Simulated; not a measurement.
# LaBi (Fm-3m): equation of state

How stiff is LaBi in PBE, and what volume does it want? The cell is scaled to several volumes.

All numbers are computed with an electronic-structure code; they aren't measurements. Logs are shortened: lines on timing, memory, paths and dates and some standing lists are left out, and cuts for length are marked.

**Measured values to compare with.**

“Tuning the electronic and the crystalline structure of LaBi by pressure”, 2016, arxiv:1607.03560 reports, for a powder of LaBi: bulk modulus 52 ± 1 GPa.

The results are compared with them further down.

## (1) The structure

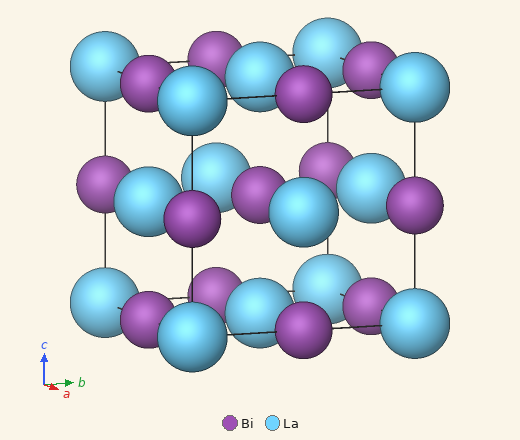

The structure, seen slightly off an axis (bismuth purple, lanthanum blue).

## (2) Single point, PBE, 33.25 Å³/atom (volume scaled by 0.94)

input.yaml reads:

```yaml
crystal:
  lattice:
    - [0.0, 3.2154914019, 3.2154914019]
    - [3.2154914019, 0.0, 3.2154914019]
    - [3.2154914019, 3.2154914019, 0.0]
  atoms:
    - { symbol: Bi, position: [0.5, 0.5, 0.5] }
    - { symbol: La, position: [0.0, 0.0, 0.0] }
hamiltonian:
  xc: pbe
  pseudopotentials: { kind: paw }
kpoints:
  mp_grid: { grid: [7, 7, 7] }
scf:
  occupations: { method: fermi_dirac, width: 0.05 }
output:
  forces: true
  stress: true
  eigenvalues: true
  write_density: true
  write_potential: true
  elf: true
  volumetric_format: npy
```

Potentials or basis: built-in PAW.

Command:

```console
dft run input.yaml --threads 2 --pin off --max-ram 5120MiB --backend cpu --events-out ev --progress --plain --runs-dir out
```

Log:

```text
Warning: RAYON_NUM_THREADS=2 ignored (pool sized by the plan → 2); use --threads N
Engine: dft, aarch64-unknown-linux-gnu
Pseudopotentials: kind: paw
Pseudopotential: Bi, paw, valence charge 15, recommended cutoff 420 eV (normal), Bi.paw
Pseudopotential: La, paw, valence charge 11, recommended cutoff 420 eV (normal), La.paw
Functional definition: PBE
  parameter kappa = 0.804
  parameter beta = 0.06672455060314922
  exchange = pbe_x(kappa = kappa, mu = beta*pi^2/3)
  correlation = pbe_c(beta = beta)
Crystal: 2 atoms, lattice volume = 66.492 Å³
Basis set: ecut = 420 eV, 1291 PW (Γ), exchange–correlation on 64×64×64 points (8 copies of the dense FFT grid, shifted against one another)
Bands: 17, of which v1, the nominal top of the filled ones, is band 13 counted from 1 (12 counted from 0)
Symmetry: 48 space group operations
Space group: Fm-3m (ITA 225), of the structure as read, at distance tolerance 4.1e-5 Å
k-points: 20 of 343
Non-local potential: Bi, projectors of the file, l = 0: 2, l = 1: 2, l = 2: 2, l = 3: 2
Non-local potential: La, projectors of the file, l = 0: 3, l = 1: 2, l = 2: 2, l = 3: 3
PAW form: soft (Blöchl's): semilocal exchange-correlation on the pseudo side does not see the compensation charge
PAW one-centre angular grid: Bi, 590 points (default); XC on 64 Gauss nodes
PAW one-centre angular grid: La, 590 points (default); XC on 64 Gauss nodes
Initial density: superposition of atomic densities (neutral atoms: chi_scale 0, normalization atom), corrected by the library's trained network
Initial wavefunctions: pseudopotential atomic-orbital guess
Functional: x = pbe(κ = 0.804, μ = 0.2195149727645171), c = pbe(β = 0.06672455060314922)
SCF iter   1: F=—  HF=-18648.644055 eV  |F-HF|=—  |Δ(HF+E_count)|=         —  Δρ=1.77e-3  dr2=4.21e-3  ethr=1.77e-3  ⟨swp⟩=4.2  Hψ=1454  notcnv=0
preconditioner: auto → none  [insulator: Δε(μ)=0.178 eV  Ē_g=16.248 eV  σ=0.050 eV  W_gap=0.67  n_scr=14 (ndim 8)  ℏωp=22.3 eV  f_vac=0.000  D(μ)=0.36/eV (n_scr^D=0)  ε∞_Penn≈2.9]
SCF iter   2: F=—  HF=-18648.643705 eV  |F-HF|=—  |Δ(HF+E_count)|=   3.50e-4  Δρ=8.41e-4  dr2=9.99e-4  ethr=1.62e-5  ⟨swp⟩=2.1  Hψ=847  notcnv=0
SCF iter   3: F=—  HF=-18648.643461 eV  |F-HF|=—  |Δ(HF+E_count)|=   2.44e-4  Δρ=3.34e-4  dr2=5.98e-5  ethr=3.84e-6  ⟨swp⟩=2.9  Hψ=683  notcnv=0
SCF iter   4: F=—  HF=-18648.643529 eV  |F-HF|=—  |Δ(HF+E_count)|=   6.80e-5  Δρ=6.75e-5  dr2=1.63e-6  ethr=2.30e-7  ⟨swp⟩=2.2  Hψ=509  notcnv=0
SCF iter   5: F=—  HF=-18648.643531 eV  |F-HF|=—  |Δ(HF+E_count)|=   2.18e-6  Δρ=1.93e-5  dr2=1.25e-7  ethr=6.27e-9  ⟨swp⟩=2.0  Hψ=580  notcnv=0
SCF iter   6: F=-18648.643531 eV  HF=-18648.643531 eV  |F-HF|=2.70e-9  |Δ(HF+E_count)|=   2.90e-7  Δρ=2.16e-6  dr2=1.20e-9  ethr=3.85e-10  ⟨swp⟩=10.3  Hψ=2647  notcnv=0
SCF 1 converged in 6 iterations: F = -18648.643531 eV  dr2 = 1.20e-9
SCF converged after 6 iterations
Free energy (F): -18648.643531 eV
Harris-Foulkes:  -18648.643531 eV  (|F-HF|=2.70e-9)
Internal energy: -18648.640475 eV  (E = F + TS)
E sigma→0 (E₀):  -18648.642003 eV
Entropy (-TS):   -0.003056 eV (-1.528 meV/atom)
Fermi energy:    11.071383 eV
--- Per-component energies (eV) ---
  E_band       = -120.134417
  E_kinetic    = 498.910660
  E_local      = -1871.468773  (includes V_loc(G=0)·N_el)
  E_nonlocal   = 653.010914
  E_hartree    = 621.369257
  E_xc         = -291.385862
  E_vxc        = -293.162580  (∫ρ·V_xc dr)
  E_paw        = -16080.456067  (= ΣΔE_a)
  E_vpaw       = -350.162532  (= ΣTr[D̂ρ^β])
  E_aug_tail   = -0.000444  (compensation charges beyond the density's cutoff)
  E_ewald      = -2178.620161
  E_smearing   = -0.003056  (= −TS)
  E_closure    = 0.000000  (closes the sum)
  Σ components = -18648.643531   (vs F -18648.643531, Δ=0.00e0)
--- Forces (eV/Å), atoms counted from 1 ---
  atom   1  Bi     0.00000000    -0.00000000    -0.00000000
  atom   2  La    -0.00000000     0.00000000     0.00000000
  max |Σ_I F_I| component: 1.41e-28 eV/Å
--- Stress (GPa, compression-positive) ---
        6.275825      -0.000000       0.000000
       -0.000000       6.275825       0.000000
        0.000000      -0.000000       6.275825
  P = ⅓ Tr σ = 6.2758 GPa (62.758 kbar)
--- Band table (eV; the first three rows and the last of 20) ---
  k-point 0: bands = ["-21.4010", "-10.6380", "-10.6380", "-10.5773", "-10.5773", "-10.5773", "-5.0576", "-5.0576", "-5.0576", "0.4971", "11.4121", "11.4121", "11.4121", "12.3539", "12.3539", "12.3539", "13.0098"]
  k-point 1: bands = ["-21.3966", "-10.6426", "-10.6426", "-10.5772", "-10.5758", "-10.5758", "-5.1519", "-5.0479", "-5.0479", "0.7204", "10.2573", "10.7605", "10.7605", "12.3886", "12.5779", "12.5779", "13.2116"]
  k-point 2: bands = ["-21.3867", "-10.6534", "-10.6534", "-10.5773", "-10.5723", "-10.5723", "-5.3469", "-5.0258", "-5.0258", "1.2406", "8.7307", "9.9023", "9.9023", "12.5260", "12.9670", "12.9670", "13.3618"]
  k-point 19: bands = ["-21.3740", "-10.6513", "-10.6256", "-10.5748", "-10.5708", "-10.5629", "-5.2806", "-5.2646", "-5.1249", "1.2881", "9.0400", "9.6020", "9.7936", "12.6048", "12.9752", "13.2408", "13.2743"]
```

It took 1.2 s on 2 threads of Arm Neoverse V1, shared host; peak memory 0.35 GiB.

What came out:

```
Free energy            : -18648.6435 eV
Pressure               : 6.3 GPa
Band gap on the k mesh : none (metal or under the smearing width)
```

Caveat: spin-orbit coupling is left out, which moves the levels of the heavy elements.

## (3) Single point, PBE, 33.95 Å³/atom (volume scaled by 0.96)

input.yaml, as its differences from that of step 2:

```diff
@@ -2,5 +2,5 @@
   lattice:
-    - [0.0, 3.2154914019, 3.2154914019]
-    - [3.2154914019, 0.0, 3.2154914019]
-    - [3.2154914019, 3.2154914019, 0.0]
+    - [0.0, 3.2381364536, 3.2381364536]
+    - [3.2381364536, 0.0, 3.2381364536]
+    - [3.2381364536, 3.2381364536, 0.0]
   atoms:
```

Potentials or basis: built-in PAW.

Command:

```console
dft run input.yaml --threads 2 --pin off --max-ram 5120MiB --backend cpu --events-out ev --progress --plain --runs-dir out
```

Run time: 1.2 s. Hardware: 2 threads of Arm Neoverse V1, shared host; peak memory 0.35 GiB.

It converged, with:

- Free energy: -18648.6923 eV
- Pressure: 4.8 GPa
- Band gap on the k mesh: none (metal or under the smearing width)

Caveat: spin-orbit coupling is left out, which moves the levels of the heavy elements.

## (4) Single point, PBE, 34.66 Å³/atom (volume scaled by 0.98)

input.yaml reads:

```yaml
crystal:
  lattice:
    - [0.0, 3.2604691349, 3.2604691349]
    - [3.2604691349, 0.0, 3.2604691349]
    - [3.2604691349, 3.2604691349, 0.0]
  atoms:
    - { symbol: Bi, position: [0.5, 0.5, 0.5] }
    - { symbol: La, position: [0.0, 0.0, 0.0] }
hamiltonian:
  xc: pbe
  pseudopotentials: { kind: paw }
kpoints:
  mp_grid: { grid: [7, 7, 7] }
scf:
  occupations: { method: fermi_dirac, width: 0.05 }
output:
  forces: true
  stress: true
  eigenvalues: true
```

Command:

```console
dft run input.yaml --threads 2 --pin off --max-ram 5120MiB --backend cpu --events-out ev --progress --plain --runs-dir out
```

Wall time 1 s (2 threads of Arm Neoverse V1, shared host); peak memory 0.34 GiB.

It converged, with:

```yaml
Free_energy: -18648.7288 eV
Pressure: 3.5 GPa
Band_gap_on_the_k_mesh: none (metal or under the smearing width)
```

Caveat: spin-orbit coupling is left out, which moves the levels of the heavy elements.

## (5) Single point, PBE, 35.37 Å³/atom

input.yaml, as its differences from that of step 4:

```diff
@@ -2,5 +2,5 @@
   lattice:
-    - [0.0, 3.2604691349, 3.2604691349]
-    - [3.2604691349, 0.0, 3.2604691349]
-    - [3.2604691349, 3.2604691349, 0.0]
+    - [0.0, 3.2825, 3.2825]
+    - [3.2825, 0.0, 3.2825]
+    - [3.2825, 3.2825, 0.0]
   atoms:
@@ -19 +19,5 @@
   eigenvalues: true
+  write_density: true
+  write_potential: true
+  elf: true
+  volumetric_format: npy
```

Command:

```console
dft run input.yaml --threads 2 --pin off --max-ram 5120MiB --backend cpu --events-out ev --progress --plain --runs-dir out
```

Wall time 1.3 s (2 threads of Arm Neoverse V1, shared host); peak memory 0.35 GiB.

Results (log left out):

- Free energy: -18648.7540 eV
- Pressure: 2.3 GPa
- Band gap on the k mesh: none (metal or under the smearing width)

Caveat: spin-orbit coupling is left out, which moves the levels of the heavy elements.

## (6) Single point, PBE, 36.08 Å³/atom (volume scaled by 1.02)

input.yaml reads:

```yaml
crystal:
  lattice:
    - [0.0, 3.3042390441, 3.3042390441]
    - [3.3042390441, 0.0, 3.3042390441]
    - [3.3042390441, 3.3042390441, 0.0]
  atoms:
    - { symbol: Bi, position: [0.5, 0.5, 0.5] }
    - { symbol: La, position: [0.0, 0.0, 0.0] }
hamiltonian:
  xc: pbe
  pseudopotentials: { kind: paw }
kpoints:
  mp_grid: { grid: [7, 7, 7] }
scf:
  occupations: { method: fermi_dirac, width: 0.05 }
output:
  forces: true
  stress: true
  eigenvalues: true
```

Potentials or basis: built-in PAW.

Command:

```console
dft run input.yaml --threads 2 --pin off --max-ram 5120MiB --backend cpu --events-out ev --progress --plain --runs-dir out
```

Wall time 1 s (2 threads of Arm Neoverse V1, shared host); peak memory 0.35 GiB.

Results (log left out):

| Item | Value |
| --- | --- |
| Free energy | -18648.7692 eV |
| Pressure | 1.2 GPa |
| Band gap on the k mesh | none (metal or under the smearing width) |

Caveat: spin-orbit coupling is left out, which moves the levels of the heavy elements.

## (7) Single point, PBE, 36.78 Å³/atom (volume scaled by 1.04)

input.yaml, as its differences from that of step 6:

```diff
@@ -2,5 +2,5 @@
   lattice:
-    - [0.0, 3.3042390441, 3.3042390441]
-    - [3.3042390441, 0.0, 3.3042390441]
-    - [3.3042390441, 3.3042390441, 0.0]
+    - [0.0, 3.325695743, 3.325695743]
+    - [3.325695743, 0.0, 3.325695743]
+    - [3.325695743, 3.325695743, 0.0]
   atoms:
```

Command:

```console
dft run input.yaml --threads 2 --pin off --max-ram 5120MiB --backend cpu --events-out ev --progress --plain --runs-dir out
```

It took 1.1 s on 2 threads of Arm Neoverse V1, shared host; peak memory 0.35 GiB.

It converged, with:

```yaml
Free_energy: -18648.7753 eV
Pressure: 0.2 GPa
Band_gap_on_the_k_mesh: none (metal or under the smearing width)
```

Caveat: spin-orbit coupling is left out, which moves the levels of the heavy elements.

## (8) Single point, PBE, 37.49 Å³/atom (volume scaled by 1.06)

input.yaml, as its differences from that of step 7:

```diff
@@ -2,5 +2,5 @@
   lattice:
-    - [0.0, 3.325695743, 3.325695743]
-    - [3.325695743, 0.0, 3.325695743]
-    - [3.325695743, 3.325695743, 0.0]
+    - [0.0, 3.3468790896, 3.3468790896]
+    - [3.3468790896, 0.0, 3.3468790896]
+    - [3.3468790896, 3.3468790896, 0.0]
   atoms:
```

Command:

```console
dft run input.yaml --threads 2 --pin off --max-ram 5120MiB --backend cpu --events-out ev --progress --plain --runs-dir out
```

It took 1.1 s on 2 threads of Arm Neoverse V1, shared host; peak memory 0.35 GiB.

It converged, with:

```
Free energy            : -18648.7732 eV
Pressure               : -0.7 GPa
Band gap on the k mesh : none (metal or under the smearing width)
```

Caveat: spin-orbit coupling is left out, which moves the levels of the heavy elements.

## (9) Equation of state, PBE

Potentials or basis: built-in PAW.

No new run: the results of the series are fitted here.

What came out:

```
Equilibrium volume                      : 36.94 Å³/atom
Bulk modulus                            : 47 GPa
Pressure derivative of the bulk modulus : 4.3
```

Energy against volume, from the lowest point:
```csv
volume (Å³/atom),energy (meV/atom)
33.246,65.89
33.954,41.48
34.661,23.27
35.368,10.64
36.076,3.05
36.783,0.00
37.490,1.05
```

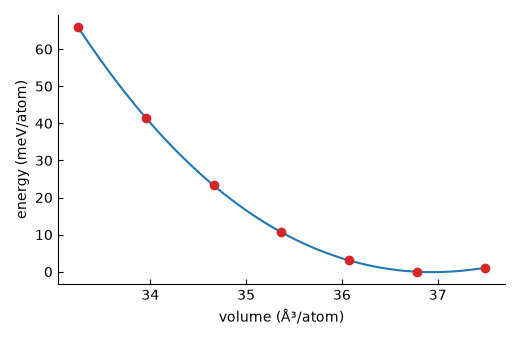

E(V) and its fit.

Caveat: spin-orbit coupling is left out, which moves the levels of the heavy elements. PBE usually gives volumes a little too large and moduli too small.

## (10) How close it comes

Step 9. A measured bulk modulus of LaBi is 52 GPa (powder; “Tuning the electronic and the crystalline structure of LaBi by pressure”, 2016, arxiv:1607.03560); the calculated 47 GPa misses it by -8.8 %. The fit is for a static lattice scaled at fixed shape and fixed fractional positions.
